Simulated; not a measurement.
# Calculations on Al$_{2}$O$_{3}$

### Relaxation

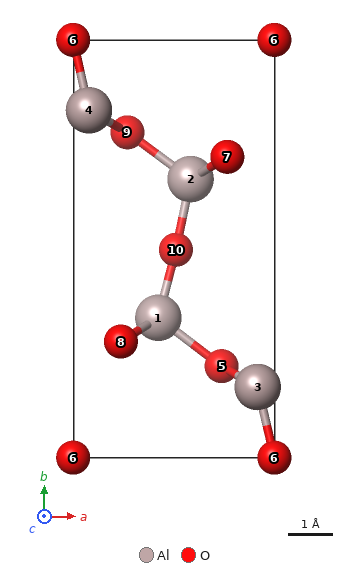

This is the input geometry for a relaxation of a crystal of Al2O3 (set up in P1). A ball-and-stick model of the cell of the calculation, seen along the c axis.

Case: all atoms moved at random, sigma 0.02 Å for each component; relaxed back.

The calculation used DFT r2SCAN, scalar-relativistic, plane waves, PAW.

Input
```yaml
crystal:
  lattice:
    - [4.628954798, 0.0, 0.0]
    - [0.0, 9.608799848, 0.0]
    - [0.0, 0.0, 2.9954281808]
  atoms:
    - { symbol: Al, position: [0.4209082179, 0.3352898114, 0.4980743944] }
    - { symbol: Al, position: [0.5810450485, 0.6671968246, 0.510329103] }
    - { symbol: Al, position: [0.9146848791, 0.1695217086, -0.0033595396] }
    - { symbol: Al, position: [0.0761388895, 0.8319743127, -0.0049209295] }
    - { symbol: O, position: [0.7350900348, 0.2195101175, 0.5045441758] }
    - { symbol: O, position: [-0.00232338, 0.0004270154, -0.0056874587] }
    - { symbol: O, position: [0.7636958274, 0.7205236794, 0.0106956419] }
    - { symbol: O, position: [0.2349787723, 0.2783432806, 0.0010250878] }
    - { symbol: O, position: [0.267526408, 0.7791196088, 0.4895364618] }
    - { symbol: O, position: [0.5082553025, 0.4980936412, 0.4997630631] }
basis:
  ecutwfc: 500
kpoints:
  mp_grid: { grid: [6, 4, 8] }
hamiltonian:
  xc: r2scan
scf:
  occupations: { method: gaussian, width: 0.05 }
output:
  forces: true
  stress: true
  eigenvalues: true
relax:
  adjacent_minimum: "off"
  f_tol: 0.01
  max_steps: 80
  cell: { stress_tol: 0.1 }
```

Launched with:
```bash
dft run input.yaml --threads 2 --pin off --max-ram 5120MiB --backend cpu --events-out ev --progress --plain --runs-dir out
```

What does the optimiser find from here?

Answer. The largest move relative to the cell is that of Al1, 0.051 Å along [−3 −2 1]. By element the largest moves are Al 0.051 Å, O 0.041 Å. The drawn cell changes at constant volume: a 4.629 → 4.625 Å (−0.1 %), b 9.609 → 9.612 Å (0.0 %), c 2.995 → 2.997 Å (0.0 %). Among the contacts that change: Al1–O10 1.616 → 1.673 Å, Al3–O5 1.759 → 1.794 Å, Al4–O9 1.826 → 1.794 Å, Al1–O5 1.831 → 1.801 Å. Among the angles between lasting bonds that change: O9–Al2–O10 114.8° → 111.7°, Al2–O9–Al4 126.3° → 123.3°, Al1–O10–Al2 177.1° → 179.9°. The space group (tolerance 0.01 Å) goes from P1 (No. 1) to Pnnm (No. 58). After 3 accepted moves (4 points after the start) the energy has fallen by 12.0 meV per atom. Largest force component: 2.6 eV/Å at the start, 0.0034 eV/Å at the end. Pressure: 0.93 GPa at the start and 0.00 GPa at the end. The SCF was repeated once at an unchanged geometry on a basis and grid sized afresh for the cell, which shifted the energy by less than 0.05 meV per atom at most.

Step by step:

| step | E − E(0), meV/atom | largest force component, eV/Å | pressure, GPa | volume, Å³/atom | note |
| --- | --- | --- | --- | --- | --- |
| 0 | 0.00 | 2.5795 | 0.93 | 13.323 |  |
| 1 | -8.00 | 1.4043 | 0.36 | 13.324 |  |
| 2 | -12.00 | 0.0267 | -0.06 | 13.331 |  |
| 3 | -12.03 | 0.0034 | 0.00 | 13.322 |  |
| 4 | -12.03 | 0.0034 | 0.00 | 13.322 | same geometry, new basis |

After the run, drawn alike:

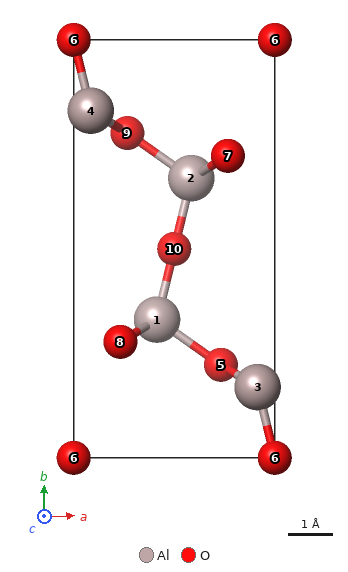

### Relaxation

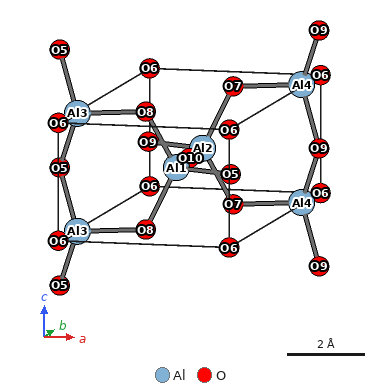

This is the input geometry for a relaxation of a crystal of Al₂O₃ (set up in Pnnm). A ball-and-stick model of the cell of the calculation, seen slightly off an axis.

These are results of DFT r2SCAN, scalar-relativistic, plane waves, PAW, not measurements.

The input:
```yaml
crystal:
  lattice:
    - [4.613777, 0.0, 0.0]
    - [0.0, 9.563279, 0.0]
    - [0.0, 0.0, 3.119862]
  atoms:
    - { symbol: Al, position: [0.517025, 0.324573, 0.5] }
    - { symbol: Al, position: [0.482975, 0.675427, 0.5] }
    - { symbol: Al, position: [0.017025, 0.175427, 0.0] }
    - { symbol: Al, position: [0.982975, 0.824573, 0.0] }
    - { symbol: O, position: [0.876365, 0.24695, 0.5] }
    - { symbol: O, position: [0.0, 0.0, 0.0] }
    - { symbol: O, position: [0.623635, 0.74695, 0.0] }
    - { symbol: O, position: [0.376365, 0.25305, 0.0] }
    - { symbol: O, position: [0.123635, 0.75305, 0.5] }
    - { symbol: O, position: [0.5, 0.5, 0.5] }
basis:
  ecutwfc: 500
kpoints:
  mp_grid: { grid: [6, 4, 8] }
hamiltonian:
  xc: r2scan
scf:
  occupations: { method: gaussian, width: 0.02 }
output:
  forces: true
  stress: true
  eigenvalues: true
relax:
  adjacent_minimum: "off"
  f_tol: 0.005
  max_steps: 80
  cell: { stress_tol: 0.05 }
```

Run as
```bash
dft run input.yaml --threads 2 --pin off --max-ram 5120MiB --backend cpu --events-out ev --progress --plain --runs-dir out
```

Predict the outcome.

Answer. The largest moves relative to the cell, 0.71 Å, are those of O5, O7, O8 and O9. O9 goes roughly along [3 1 0]. By element the largest moves are O 0.71 Å, Al 0.48 Å. Cell: a 4.614 → 4.629 Å (+0.3 %), b 9.563 → 9.609 Å (+0.5 %), c 3.120 → 2.995 Å (−4.0 %). Volume −3.2 %. Among the contacts that change: Al1–O8 1.823 → 1.794 Å, Al1–O5 1.817 → 1.801 Å, Al1–O10 1.679 → 1.673 Å. Bond angles that change, for instance: O6–Al4–O7 116.8° → 111.6°, Al1–O5–Al3 118.6° → 123.3°, O9–Al4–O9 117.7° → 113.2°. The space group stays Pnnm (No. 58). After 9 accepted moves (10 points after the start) the energy has fallen by 24.7 meV per atom. The largest force component goes from 0.21 to 0.0042 eV/Å. The pressure goes from −4.14 to 0.00 GPa. At 1 point the geometry stayed and the basis and grid were re-selected for the new cell (energy shift of 0.2 meV per atom at most each time). The run took 4 min on 2 threads of Arm Neoverse V1, on a shared host, peak memory 0.82 GiB.

History of the run:

```
step  E − E(0), meV/atom  largest force component, eV/Å  pressure, GPa  volume, Å³/atom                      note
   0                0.00                         0.2078          -4.14           13.766                          
   1               -9.95                         0.1561          -2.42           13.651                          
   2              -19.27                         0.1168          -0.18           13.564                          
   3              -21.68                         0.0667           0.23           13.554                          
   4              -23.52                         0.1644          -1.28           13.597                          
   5              -24.69                         0.0455          -0.14           13.426                          
   6              -24.82                         0.0164          -0.09           13.392                          
   7              -24.90                         0.0358          -0.24           13.338                          
   8              -24.92                         0.0086           0.06           13.323                          
   9              -24.93                         0.0043          -0.01           13.323                          
  10              -24.73                         0.0042           0.00           13.323  same geometry, new basis
```

After the run, drawn alike:

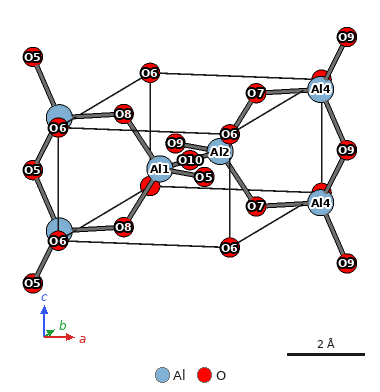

### Scan

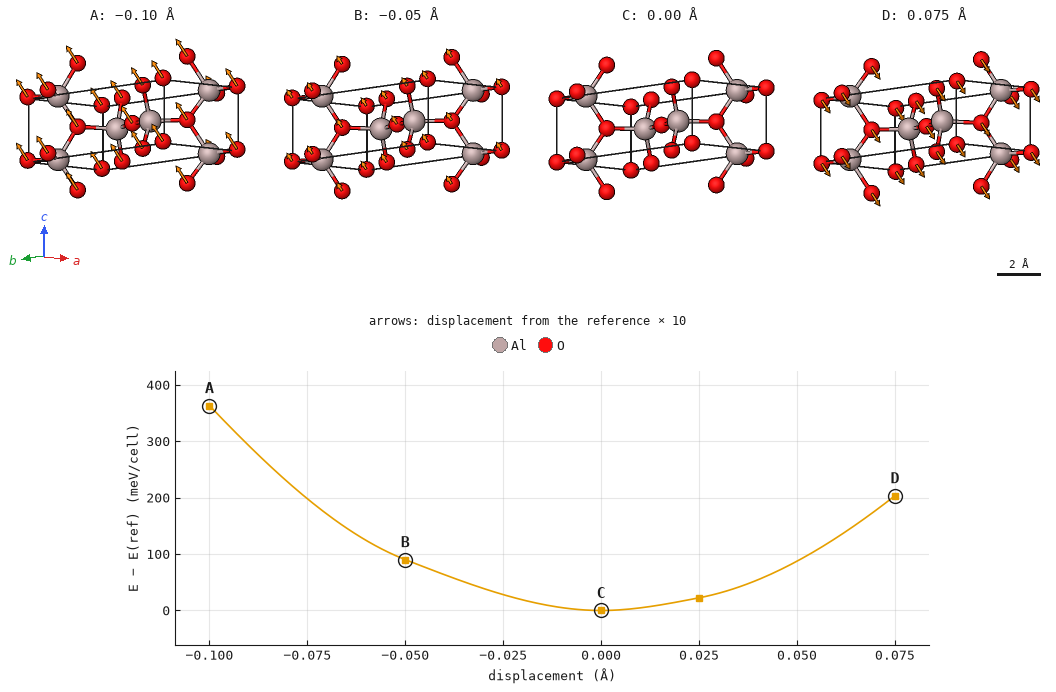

A scan of solid Al$_{2}$O$_{3}$ (Pnnm): the whole O sublattice is shifted rigidly, towards the nearest copy of atom 3 (Al) at 1.794 Å, all else fixed. The lettered frames are marked on the plot. Style: ball-and-stick. Shown: the cell of the calculation, repeated 1 × 1 × 1 with one cell outlined, from a free direction. Orange arrows: displacements from the reference.

All numbers below come from an electronic-structure code, DFT r2SCAN, scalar-relativistic, plane waves, PAW. (plane-wave cutoff 500 eV; k-point mesh 6 × 4 × 8; occupations gaussian; smearing width 0.05 eV; no spin polarisation). Energies (free energies at the smearing named) are counted from the relaxed crystal.

Question: Describe the profile.

Answer: Of the computed points the lowest is at the displacement 0.00 Å, 0 meV/cell. A fit over the points gives a curvature at zero of about 72 eV/Å² per cell. At the highest point the shortest interatomic distance is 1.64 Å, against 1.67 Å in the reference. The distortion takes the space group from Pnnm to P1.
